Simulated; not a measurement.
```xyz
2
Lattice="2.8420 0.0000 0.0000 0.0000 2.8420 0.0000 0.0000 0.0000 3.8090" Properties=species:S:1:pos:R:3 pbc="T T T"
Rh    1.4210    1.4210    1.9045
Nb    0.0000    0.0000    0.0000
```

Space group P4/mmm; computed pressure about 7 GPa in this cell.

The calculation used an electronic-structure code, Kohn-Sham DFT of a periodic cell, PBE, built-in PAW.

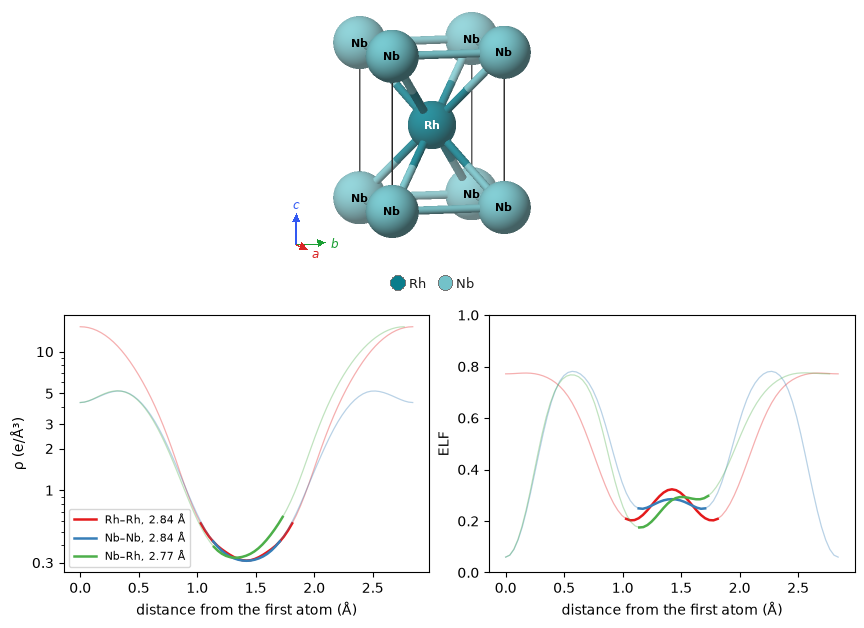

NbRh. Valence electron density and ELF along straight lines between neighbouring atoms. Thin, pale parts lie inside the atomic spheres. The structure is drawn too.

Core electrons are frozen (PAW), and the valence fields are smoothed inside the atomic spheres.

### Compare the contacts.

Rh–Rh (2.84 Å): ρ is about 0.31 e/Å³ halfway; the ELF is about 0.30 at the midpoint.
Nb–Nb (2.84 Å): ρ at the midpoint is about 0.31 e/Å³; the ELF is about 0.30 at the midpoint: no localised pair shows between them.
Nb–Rh (2.77 Å): ρ at the midpoint is about 0.33 e/Å³; the ELF is about 0.25 at the midpoint: no localised pair shows between them.

A run of the PBE single point behind this (2 atoms in its input) took 1.3 s on 2 threads of Arm Neoverse V1, with a peak memory of 0.32 GiB. The host was shared with other jobs. The program was a development build.
